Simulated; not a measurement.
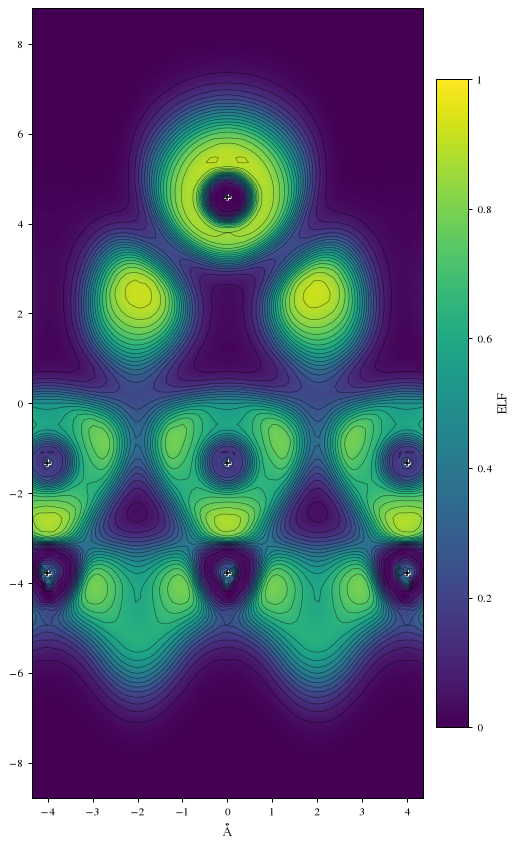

The ELF on a plane through atoms (crosses mark nuclei in the plane).

All numbers below come from DFT PBE+D3(BJ), scalar-relativistic, plane waves, PAW.

Candidates:
A. Al12As12Br (slab), a = 8.01 Å, b = 8.01 Å, c = 26.36 Å, α = 90.00°, β = 90.00°, γ = 120.00°. Relaxed with some atoms or directions held in place (force components of up to 0.8 eV/Å remain); spin-polarised.
B. InSb (slab), a = 9.26 Å, b = 6.55 Å, c = 20.63 Å, α = 90.00°, β = 90.00°, γ = 90.00°. Relaxed with some atoms or directions held in place (force components of up to 0.7 eV/Å remain).

Which system is this?

Candidate A: Al12As12Br on the (11̄0) plane of the calculation cell, a cut from vacuum to vacuum, which holds Al, As and Br. Al–As (2.45 Å): the ELF peaks at about 0.90 between the atoms.

Of two timed runs behind this (PBE+D3(BJ) relaxation; inputs of 12 to 25 atoms), the shorter needed 1.8 min of wall time and the longer 10 min, on 4 threads of AMD EPYC 9R45 (Zen 5) or Arm Neoverse V2. The hosts were shared, and the program was a development build.
